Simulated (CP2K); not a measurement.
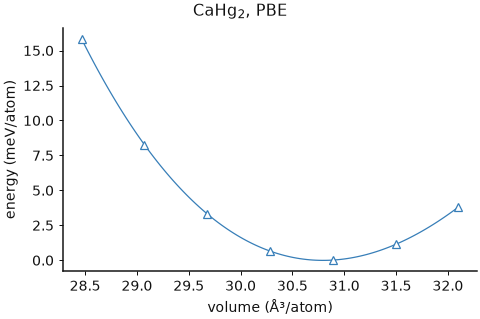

The plot gives the computed energy against volume for CaHg₂, space group P-3m1 (No. 164).

The given structure:
```cif
data_structure
_symmetry_space_group_name_H-M 'P 1'
_symmetry_Int_Tables_number 1
_cell_length_a 5.4058
_cell_length_b 5.4058
_cell_length_c 3.5899
_cell_angle_alpha 90.000
_cell_angle_beta 90.000
_cell_angle_gamma 120.000
_cell_volume 90.85
loop_
_atom_site_label
_atom_site_type_symbol
_atom_site_fract_x
_atom_site_fract_y
_atom_site_fract_z
_atom_site_occupancy
Hg1 Hg 0.33333 0.66667 0.05317 1
Hg2 Hg 0.66667 0.33333 0.94683 1
Ca1 Ca 0.00000 0.00000 0.00000 1
```

Computed with CP2K 2026.2: DFT in Gaussian orbitals with a plane-wave density, no spin polarisation; energies at scaled volumes of the given cell, shape and fractions fixed, counted from the fit's minimum, third-order Birch-Murnaghan fit. Level: PBE.

k mesh 6×6×8; occupations Fermi–Dirac; smearing width 0.05 eV; potentials GTH PBE with UZH TZVP basis; density cutoff 6123 eV; program settings ngrids 4, basis sets Hg TZVP-MOLOPT-PBE-GTH-q12, basis sets Ca TZVP-MOLOPT-PBE-GTH-q10, cutoff ry 450 Ry, rel cutoff ry 60 Ry.

From this curve and the settings, what does the calculation give for the pressure at the same points?

The pressure falls from 2.38 GPa at volume 28.47 Å³/atom to −0.90 GPa at 32.10 Å³/atom, and changes sign near 30.80 Å³/atom.

| volume (Å³/atom) | pressure (GPa) |
| --- | --- |
| 28.47 | 2.38 |
| 29.07 | 1.64 |
| 29.68 | 0.99 |
| 30.28 | 0.43 |
| 30.89 | −0.07 |
| 31.50 | −0.51 |
| 32.10 | −0.90 |

Limits of the calculation: spin-orbit coupling left out, heavy elements; shape and atomic fractions are frozen while scaling, which makes layered, chain and framework solids too stiff.

Timing: the PBE equation of state behind this (3 atoms in its input) needed 7.1 min of wall time on one thread of AMD EPYC 7R43 (Zen 3). The host was shared, so the time is rough.
